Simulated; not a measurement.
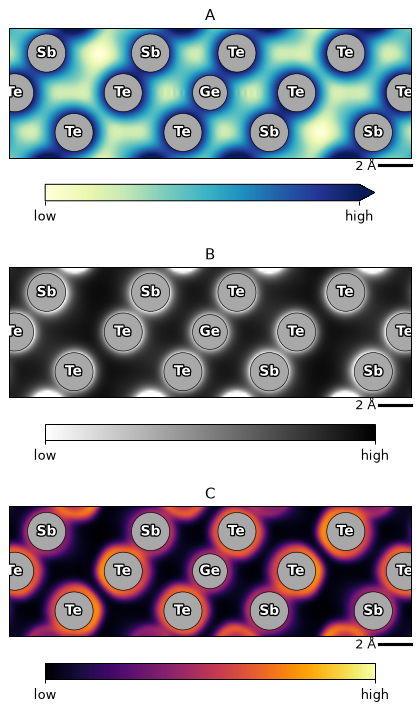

GeSb4Te7: 3 fields on the (110) plane of the conventional cell, with unlabelled colour scales. Grey discs cover the atomic cores.

Space group P-3m1; a structure from a database of computed crystals, not necessarily the ambient phase; started from the database structure prototype, which need not be the ambient phase.

Computed with DFT, r2SCAN+rVV10, plane waves, PAW.

**Which field does each panel show? The fields are: electron localisation function, electrostatic potential energy of an electron and valence pseudo-density.**

Panel A: valence pseudo-density. Panel B: electrostatic potential energy of an electron (low next to the atoms, rising into the space between them). Panel C: electron localisation function. From the grid: Ge–Te (2.98 Å): ρ is about 0.27 e/Å³ halfway; the ELF peaks at about 0.65 in the valence shell of Te, 1.3 Å from its nucleus, and is about 0.55 at the midpoint. Sb–Te (2.99 Å): ρ is about 0.32 e/Å³ halfway; the ELF peaks at about 0.70 in the valence shell of Te, 1.3 Å from its nucleus, and is about 0.65 at the midpoint.

Cost: the r2SCAN+rVV10 relaxation behind this (12 atoms in its input) took 3.3 min on 4 threads of Arm Neoverse V2, with a peak memory of 2.7 GiB. The command was `dft run input.yaml --threads 4 --pin off --max-ram 7372MiB --backend cpu --events-out ev --progress --plain --runs-dir out`. The host was shared, and the program was a development build.
